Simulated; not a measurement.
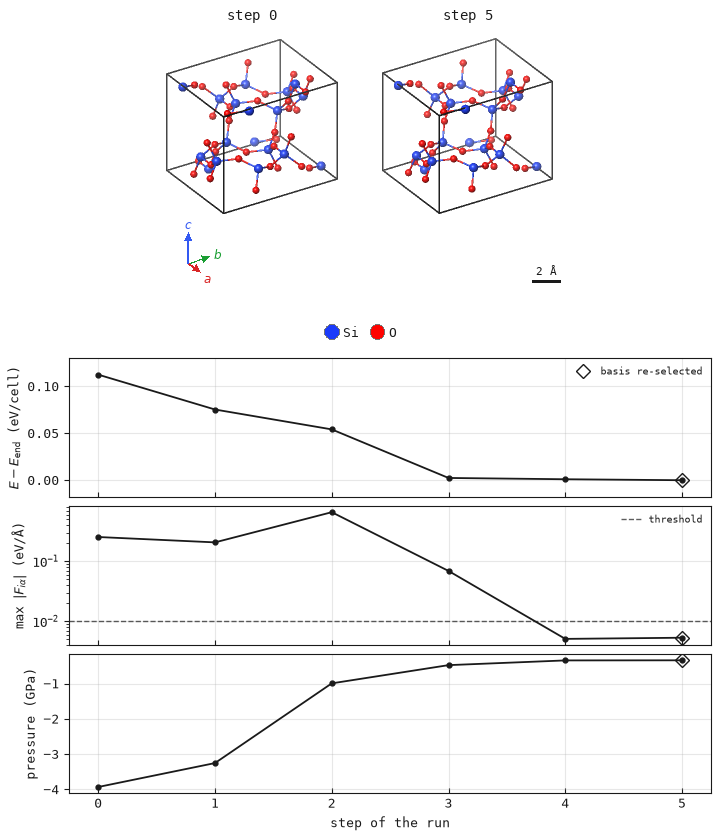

First and last geometry of a relaxation of a crystal of SiO2 (set up in R-3), with the history of the run. The picture is a ball-and-stick view of the conventional cell (3 times the calculation's cell), seen slightly off an axis. Lengths and directions refer to the drawn axes.

Case: volume × 1.06, shape and atoms relaxed.

Method: DFT LDA, scalar-relativistic, plane waves, PAW.

Input
```yaml
crystal:
  lattice:
    - [6.3299729893, 3.6546116093, 2.4350008224]
    - [-6.3299729893, 3.6546116093, 2.4350008224]
    - [0.0, -7.3092232186, 2.4350008225]
  atoms:
    - { symbol: Si, position: [0.2207417779, 0.7348765312, 0.9546947836] }
    - { symbol: Si, position: [0.7348765312, 0.9546947836, 0.2207417779] }
    - { symbol: Si, position: [0.7792582221, 0.2651234688, 0.0453052164] }
    - { symbol: Si, position: [0.2651234688, 0.0453052164, 0.7792582221] }
    - { symbol: Si, position: [0.9546947836, 0.2207417779, 0.7348765312] }
    - { symbol: Si, position: [0.0453052164, 0.7792582221, 0.2651234688] }
    - { symbol: O, position: [0.5290405429, 0.2067782953, 0.9494011353] }
    - { symbol: O, position: [0.8305399305, 0.1572239699, 0.188371516] }
    - { symbol: O, position: [0.0505988647, 0.4709594571, 0.7932217047] }
    - { symbol: O, position: [0.4709594571, 0.7932217047, 0.0505988647] }
    - { symbol: O, position: [0.811628484, 0.1694600695, 0.8427760301] }
    - { symbol: O, position: [0.8427760301, 0.811628484, 0.1694600695] }
    - { symbol: O, position: [0.1572239699, 0.188371516, 0.8305399305] }
    - { symbol: O, position: [0.1694600695, 0.8427760301, 0.811628484] }
    - { symbol: O, position: [0.188371516, 0.8305399305, 0.1572239699] }
    - { symbol: O, position: [0.7932217047, 0.0505988647, 0.4709594571] }
    - { symbol: O, position: [0.2067782953, 0.9494011353, 0.5290405429] }
    - { symbol: O, position: [0.9494011353, 0.5290405429, 0.2067782953] }
basis:
  ecutwfc: 420
kpoints:
  mp_grid: { grid: [6, 6, 6] }
hamiltonian:
  xc: lda
scf:
  occupations: { method: gaussian, width: 0.02 }
output:
  forces: true
  stress: true
  eigenvalues: true
relax:
  adjacent_minimum: "off"
  f_tol: 0.01
  max_steps: 30
  cell: { stress_tol: 0.1, fix: [volume] }
```

Command:
```bash
dft run input.yaml --threads 4 --pin off --max-ram 10240MiB --backend cpu --events-out ev --progress --plain --runs-dir out
```

Q: Did the run converge, and what did it change?

A: It converged. The largest moves relative to the cell, 0.13 Å, are those of O7, O9, O10, O16, O17 and O18. O10 goes along [−1 −1 2]. By element the largest moves are O 0.13 Å, Si 0.06 Å. The drawn cell changes at constant volume: a = b 12.660 → 12.595 Å (−0.5 %), c 7.305 → 7.380 Å (+1.0 %). Some distances before and after: Si1–O10 1.621 → 1.604 Å, Si1–O14 1.621 → 1.606 Å. Among the angles between lasting bonds that change: Si3–O18–Si6 153.5° → 157.2°, Si4–O13–Si5 147.0° → 149.3°. The space group stays R-3 (No. 148). After 4 accepted moves (5 points after the start) the energy has fallen by 0.112 eV per cell of the calculation. Largest force component: 0.25 eV/Å at the start, 0.0053 eV/Å at the end. Pressure: −3.93 GPa at the start and −0.34 GPa at the end. At 1 point the geometry stayed and the basis and grid were re-selected for the new cell (energy shift of 1.0 meV per cell of the calculation at most each time).

The LDA fixed-volume relaxation behind this (18 atoms in its input) took 47 s of wall time on 4 threads of Intel Xeon 6975P-C (Granite Rapids), with a peak memory of 1.2 GiB. The host was shared, so the time is rough. The program was a development build.
